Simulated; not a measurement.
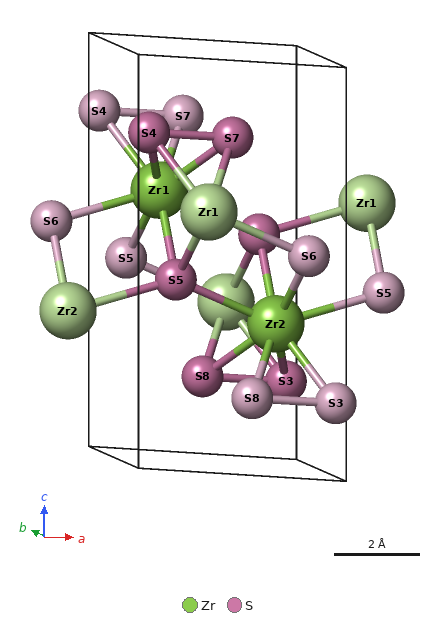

**Figure 1.** The structure of run 1 (ball-and-stick view of the cell of the calculation, seen slightly off an axis; neighbours outside the cell are drawn fainter; atoms are numbered from 1 in the order of the input). An atom can appear more than once, as a periodic image. Near neighbours in the periodic cell (some may lie outside the picture): Zr has 8 S at 2.61 to 2.75 Å; S has 1 S at 2.08 Å and 2 Zr at 2.62 to 2.63 Å; S has 4 Zr at 2.61 to 2.75 Å.

# Two runs on ZrS₃

System: ZrS₃ (P2₁/m, 8 atoms in the cell).
Method of run 1: DFT PBE, scalar-relativistic, plane waves, PAW, no spin polarisation.

The structure comes from a database or a generator, so it may or may not be a known phase. Text and figures count atoms from 1; the logs count them from 0 in places.

Input, run 1:
```yaml
crystal:
  lattice:
    - [5.1938574792, 0.0, 0.0346253247]
    - [0.0, 3.6497056315, 0.0]
    - [-1.1307597659, 0.0, 9.7843653711]
  atoms:
    - { symbol: Zr, position: [0.2791058128, 0.75, 0.641373995] }
    - { symbol: Zr, position: [0.7208941872, 0.25, 0.358626005] }
    - { symbol: S, position: [0.8889603059, 0.75, 0.1983798703] }
    - { symbol: S, position: [0.1110396941, 0.25, 0.8016201297] }
    - { symbol: S, position: [0.2396615386, 0.25, 0.4501796978] }
    - { symbol: S, position: [0.7603384614, 0.75, 0.5498203022] }
    - { symbol: S, position: [0.5121734278, 0.25, 0.8022391185] }
    - { symbol: S, position: [0.4878265722, 0.75, 0.1977608815] }
basis:
  ecutwfc: 420
kpoints:
  mp_grid: { grid: [6, 8, 4] }
hamiltonian:
  xc: pbe
scf:
  occupations: { method: gaussian, width: 0.02 }
output:
  forces: true
  stress: true
  eigenvalues: true
  write_density: true
  write_potential: true
  elf: true
  volumetric_format: npy
relax:
  adjacent_minimum: "off"
  f_tol: 0.01
  max_steps: 80
  cell: { stress_tol: 0.05 }
```

Launched with:
```bash
dft run input.yaml --threads 1 --pin off --max-ram 2560MiB --backend cpu --events-out ev --progress --plain --runs-dir out
```

Hardware: 1 thread of Intel Xeon @ 2.50GHz (Skylake/Cascade Lake), 189 GiB of memory available, shared host.

Output, shortened to warnings, some set-up lines, iterations and results (run 1):
```
Basis set: ecut = 420 eV, 3631 PW (Γ), exchange–correlation on 72×50×144 points (8 copies of the dense FFT grid, shifted against one another)
Symmetry: 4 space group operations
k-points: 70 of 192
Initial density: superposition of atomic densities (neutral atoms: chi_scale 0, normalization atom), corrected by the library's trained network
[...]
SCF iter   1: F=—  HF=-13789.914454 eV  |F-HF|=—  |Δ(HF+E_count)|=         —  Δρ=4.26e-3  dr2=7.10e-2  ethr=1.77e-3  ⟨swp⟩=6.4  Hψ=11637  notcnv=0
SCF iter   2: F=—  HF=-13789.909115 eV  |F-HF|=—  |Δ(HF+E_count)|=   5.34e-3  Δρ=2.15e-3  dr2=8.86e-3  ethr=1.18e-4  ⟨swp⟩=2.1  Hψ=3636  notcnv=0  defer=182
SCF iter   3: F=—  HF=-13789.911172 eV  |F-HF|=—  |Δ(HF+E_count)|=   2.06e-3  Δρ=8.10e-4  dr2=1.58e-3  ethr=1.48e-5  ⟨swp⟩=2.1  Hψ=4022  notcnv=0  defer=182
SCF iter   4: F=—  HF=-13789.911595 eV  |F-HF|=—  |Δ(HF+E_count)|=   4.24e-4  Δρ=1.84e-4  dr2=1.24e-4  ethr=2.63e-6  ⟨swp⟩=2.0  Hψ=3583  notcnv=0  defer=182
SCF iter   5: F=—  HF=-13789.911626 eV  |F-HF|=—  |Δ(HF+E_count)|=   3.11e-5  Δρ=7.68e-5  dr2=1.92e-5  ethr=2.07e-7  ⟨swp⟩=2.0  Hψ=3592  notcnv=0  defer=182
[... 7 lines ...]
SCF iter   4: F=—  HF=-13789.911534 eV  |F-HF|=—  |Δ(HF+E_count)|=   2.77e-8  Δρ=9.45e-7  dr2=2.25e-9  ethr=3.04e-11  ⟨swp⟩=2.0  Hψ=3993  notcnv=0
SCF iter   5: F=—  HF=-13789.911534 eV  |F-HF|=—  |Δ(HF+E_count)|=  1.13e-10  Δρ=5.36e-7  dr2=5.48e-10  ethr=3.74e-12  ⟨swp⟩=2.0  Hψ=3723  notcnv=0
SCF iter   6: F=-13789.911534 eV  HF=-13789.911534 eV  |F-HF|=9.09e-12  |Δ(HF+E_count)|=  9.28e-11  Δρ=1.43e-7  dr2=4.69e-11  ethr=1.00e-12  ⟨swp⟩=5.1  Hψ=14478  notcnv=0
SCF 2 converged in 6 iterations: F = -13789.911534 eV  dr2 = 4.69e-11
relax step   2: F+E_penalty+E_count = -13789.91153416 eV  Δ(F+E_penalty+E_count) = -2.596e-8 eV  max|allowed force component| = 7.196e-3 eV/Å  Δτ_max = 0.0000 Å  P = +0.021 …
basis re-selected at this cell: Δ(F+E_penalty+E_count) = -2.596e-8 eV, ΔP = +0.000 GPa vs the last step (what re-selecting the basis moved, of the pressure what is left beyond the Pulay correction that the steps carried, after the strain that the cell walked since its last selection, with what the …
SCF converged after 6 iterations
Free energy (F): -13789.911534 eV
Harris-Foulkes:  -13789.911534 eV  (|F-HF|=9.09e-12)
Internal energy: -13789.911534 eV  (E = F + TS)
E sigma→0 (E₀):  -13789.911534 eV
Fermi energy:    6.603930 eV
--- Per-component energies (eV) ---
  E_band       = -378.455828
  E_kinetic    = 1306.643954
  E_local      = -3907.548035  (includes V_loc(G=0)·N_el)
  E_nonlocal   = 327.701414
  E_hartree    = 1495.947827
  E_xc         = -907.706270
  E_vxc        = -908.605075  (∫ρ·V_xc dr)
  E_paw        = -9508.352264  (= ΣΔE_a)
  E_vpaw       = -188.543669  (= ΣTr[D̂ρ^β])
  E_aug_tail   = 0.000058  (compensation charges beyond the density's cutoff)
  E_ewald      = -2596.598218
  E_smearing   = -0.000000  (= −TS)
  E_closure    = 0.000000  (closes the sum)
  Σ components = -13789.911534   (vs F -13789.911534, Δ=0.00e0)
--- Forces (eV/Å), atoms counted from 1 ---
  atom   1  Zr    -0.00109597    -0.00000000    -0.00403591
  atom   2  Zr     0.00109597     0.00000000     0.00403591
  atom   3  S      0.00363520     0.00000000     0.00000627
  atom   4  S     -0.00363520    -0.00000000    -0.00000627
  atom   5  S      0.00719611    -0.00000000    -0.00217381
  atom   6  S     -0.00719611     0.00000000     0.00217381
  atom   7  S      0.00386864     0.00000000     0.00047488
  atom   8  S     -0.00386864    -0.00000000    -0.00047488
  max |Σ_I F_I| component: 1.30e-18 eV/Å
--- Stress (GPa, compression-positive) ---
        0.015574       0.000000       0.001653
        0.000000       0.025850      -0.000000
        0.001653      -0.000000       0.020257
  P = ⅓ Tr σ = 0.0206 GPa (0.206 kbar)
--- Relaxed structure (1 steps of the walk, 1 accepted, 1 SCFs on fresh bases) ---
  F+E_penalty+E_count = -13789.91153416 eV   max|allowed force component| = 7.196e-3 eV/Å   (the final SCF, on the basis selected at the relaxed cell)
  cell:  # Å, volume = 185.6158 Å³
    - [5.1938574792, 0.0, 0.0346253247]
    - [0.0, 3.6497056315, 0.0]
    - [-1.1307597659, 0.0, 9.7843653711]
  atoms:
[...]
```

The input of run 2 differs as follows (lines with − go, lines with + come):
```diff
-  occupations: { method: gaussian, width: 0.02 }
+  occupations: { method: fixed }
-  write_density: true
-  write_potential: true
-  elf: true
-  volumetric_format: npy
-  f_tol: 0.01
-  max_steps: 80
-  cell: { stress_tol: 0.05 }
+  f_tol: 0.001
+  max_steps: 60
+  cell: { stress_tol: 0.01 }
```

What does this change do to the results?

The total energy of run 2 is 0.02 meV per atom lower, which measures the change of settings and not a stability. The volume per atom goes from 23.20 to 23.36 Å³. The SCF takes 126 iterations over all geometry steps against 13. On the same kind of shared host run 2 took about 8.1 times as long.

Output, shortened to warnings, some set-up lines, iterations and results (run 2):
```
Basis set: ecut = 420 eV, 3631 PW (Γ), exchange–correlation on 72×50×144 points (8 copies of the dense FFT grid, shifted against one another)
Symmetry: 4 space group operations
k-points: 70 of 192
Initial density: superposition of atomic densities (neutral atoms: chi_scale 0, normalization atom), corrected by the library's trained network
[...]
SCF iter   1: F=—  HF=-13789.914461 eV  |F-HF|=—  |Δ(HF+E_count)|=         —  Δρ=4.26e-3  dr2=7.10e-2  ethr=1.77e-3  ⟨swp⟩=5.0  Hψ=9893  notcnv=0  defer=397
SCF iter   2: F=—  HF=-13789.909113 eV  |F-HF|=—  |Δ(HF+E_count)|=   5.35e-3  Δρ=2.15e-3  dr2=8.87e-3  ethr=1.18e-4  ⟨swp⟩=2.1  Hψ=3428  notcnv=0  defer=420
SCF iter   3: F=—  HF=-13789.911174 eV  |F-HF|=—  |Δ(HF+E_count)|=   2.06e-3  Δρ=8.10e-4  dr2=1.57e-3  ethr=1.48e-5  ⟨swp⟩=2.4  Hψ=3905  notcnv=0  defer=420
SCF iter   4: F=—  HF=-13789.911596 eV  |F-HF|=—  |Δ(HF+E_count)|=   4.22e-4  Δρ=1.84e-4  dr2=1.25e-4  ethr=2.61e-6  ⟨swp⟩=2.0  Hψ=3727  notcnv=0  defer=420
SCF iter   5: F=—  HF=-13789.911627 eV  |F-HF|=—  |Δ(HF+E_count)|=   3.12e-5  Δρ=7.68e-5  dr2=1.92e-5  ethr=2.08e-7  ⟨swp⟩=2.0  Hψ=3590  notcnv=0  defer=287
[... 148 lines ...]
SCF iter   4: F=—  HF=-13789.911721 eV  |F-HF|=—  |Δ(HF+E_count)|=   9.44e-8  Δρ=1.97e-7  dr2=8.30e-11  ethr=1.87e-12  ⟨swp⟩=2.0  Hψ=4579  notcnv=0  defer=399
SCF iter   5: F=—  HF=-13789.911721 eV  |F-HF|=—  |Δ(HF+E_count)|=  7.28e-12  Δρ=7.39e-8  dr2=1.20e-11  ethr=1.00e-12  ⟨swp⟩=1.2  Hψ=2492  notcnv=0  defer=399
SCF iter   6: F=-13789.911721 eV  HF=-13789.911721 eV  |F-HF|=1.82e-12  |Δ(HF+E_count)|=  7.28e-12  Δρ=2.42e-8  dr2=1.31e-12  ethr=1.00e-12  ⟨swp⟩=13.9  Hψ=15734  notcnv=0
SCF 16 converged in 6 iterations: F = -13789.911721 eV  dr2 = 1.31e-12
relax step  16: F+E_penalty+E_count = -13789.91172129 eV  Δ(F+E_penalty+E_count) = -1.202e-4 eV  max|allowed force component| = 5.814e-4 eV/Å  Δτ_max = 0.0000 Å  P = -0.001 …
basis re-selected at this cell: Δ(F+E_penalty+E_count) = -1.202e-4 eV, ΔP = +0.001 GPa vs the last step (what re-selecting the basis moved, of the pressure what is left beyond the Pulay correction that the steps carried, after the strain that the cell walked since its last selection, with what the …
SCF converged after 6 iterations
Free energy (F): -13789.911721 eV
Harris-Foulkes:  -13789.911721 eV  (|F-HF|=1.82e-12)
Internal energy: -13789.911721 eV  (E = F + TS)
E sigma→0 (E₀):  -13789.911721 eV
Fermi energy:    5.951985 eV
--- Per-component energies (eV) ---
  E_band       = -383.445012
  E_kinetic    = 1306.598646
  E_local      = -3991.794930  (includes V_loc(G=0)·N_el)
  E_nonlocal   = 327.698709
  E_hartree    = 1535.585771
  E_xc         = -907.686602
  E_vxc        = -908.577224  (∫ρ·V_xc dr)
  E_paw        = -9508.350293  (= ΣΔE_a)
  E_vpaw       = -188.541792  (= ΣTr[D̂ρ^β])
  E_aug_tail   = 0.000058  (compensation charges beyond the density's cutoff)
  E_ewald      = -2551.963080
  E_smearing   = -0.000000  (= −TS)
  E_closure    = -0.000000  (closes the sum)
  Σ components = -13789.911721   (vs F -13789.911721, Δ=0.00e0)
--- Forces (eV/Å), atoms counted from 1 ---
  atom   1  Zr     0.00009559    -0.00000000    -0.00026826
  atom   2  Zr    -0.00009559     0.00000000     0.00026826
  atom   3  S     -0.00051714     0.00000000    -0.00003329
  atom   4  S      0.00051714    -0.00000000     0.00003329
  atom   5  S      0.00037064    -0.00000000    -0.00013056
  atom   6  S     -0.00037064     0.00000000     0.00013056
  atom   7  S     -0.00058140     0.00000000    -0.00004532
  atom   8  S      0.00058140    -0.00000000     0.00004532
  max |Σ_I F_I| component: 2.71e-20 eV/Å
--- Stress (GPa, compression-positive) ---
       -0.003187       0.000000       0.000444
        0.000000       0.000867      -0.000000
        0.000444      -0.000000      -0.000431
  P = ⅓ Tr σ = -0.0009 GPa (-0.009 kbar)
--- Relaxed structure (15 steps of the walk, 11 accepted, 1 SCFs on fresh bases) ---
  F+E_penalty+E_count = -13789.91172129 eV   max|allowed force component| = 5.814e-4 eV/Å   (the final SCF, on the basis selected at the relaxed cell)
  cell:  # Å, volume = 186.9159 Å³
    - [5.193625889787282, 2.5955317045017675e-33, 0.07370951512543061]
[...]
```

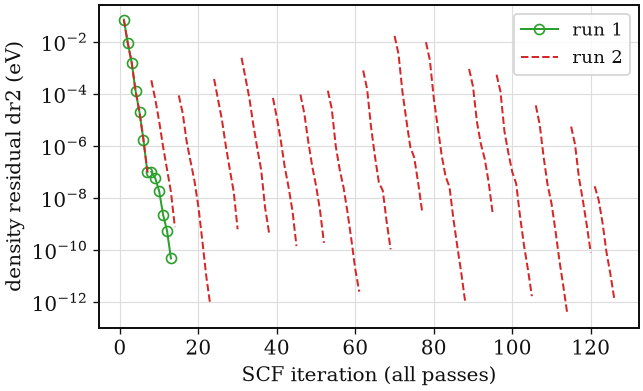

**Figure 2.** Convergence of the two runs: density residual dr2 against the SCF iteration. A break in a curve parts two SCF passes. Run 1 takes 13 iterations in all, and run 2 takes 126.

The two runs side by side:

```csv
quantity,run 1,run 2
outcome,converged,converged
free energy per atom (eV),−1723.7389,−1723.7390
gap on the mesh (eV),1.14,1.14
pressure (GPa),0.02,0.00
volume per atom (Å³),23.20,23.36
largest force (eV/Å),0.008,0.001
SCF iterations,13,126
irreducible k-points,70,70
wall time (shared host),2.3 min,18 min
```
